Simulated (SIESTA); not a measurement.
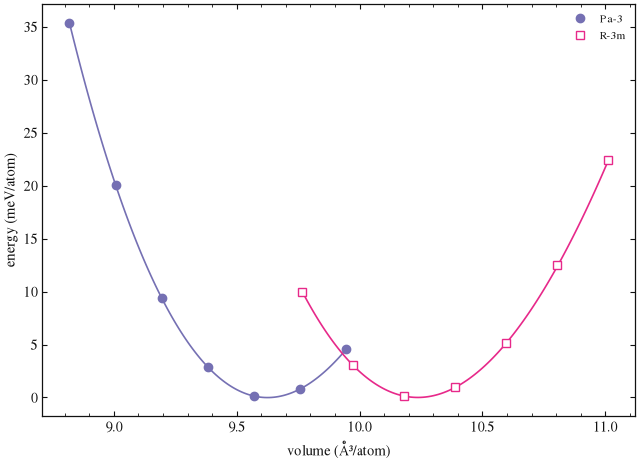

Caption: Energy against volume, with one curve for each structure, for MgO₂. Each energy curve has its own zero, so the curves don't rank the structures.

Settings that differ: Pa-3: k mesh 4×4×4; R-3m: k mesh 10×10×10.

The fitted equilibrium volumes, smallest first, are Pa-3 9.625, R-3m 10.237 Å³/atom. The fitted bulk moduli, smallest first, are R-3m 137.3, Pa-3 144.7 GPa.

Method: DFT in numerical atomic orbitals with pseudopotentials, no spin polarisation; energies at scaled volumes of the given cell, shape and fractions fixed, counted from the fit's minimum, third-order Birch-Murnaghan fit (SIESTA 5.4.2). Level: PBEsol.

occupations Fermi–Dirac; smearing width 0.05 eV; potentials PseudoDojo 0.4 standard, converted to PSML, two zetas on semicore shells.

Keep in mind: mulliken charges mean little with such far-reaching orbitals; the atomic fractions, and in a volume scan the shape, are frozen while scaling, which makes layered, chain and framework solids too stiff.

Cost: of two timed runs behind this (PBEsol equation of state; inputs of 3 to 12 atoms), the shorter took 4.8 min of wall time and the longer 15 min, on one thread of Arm Neoverse V1 or Intel Xeon 6975P-C (Granite Rapids). The hosts were shared with other jobs, which can slow a run.
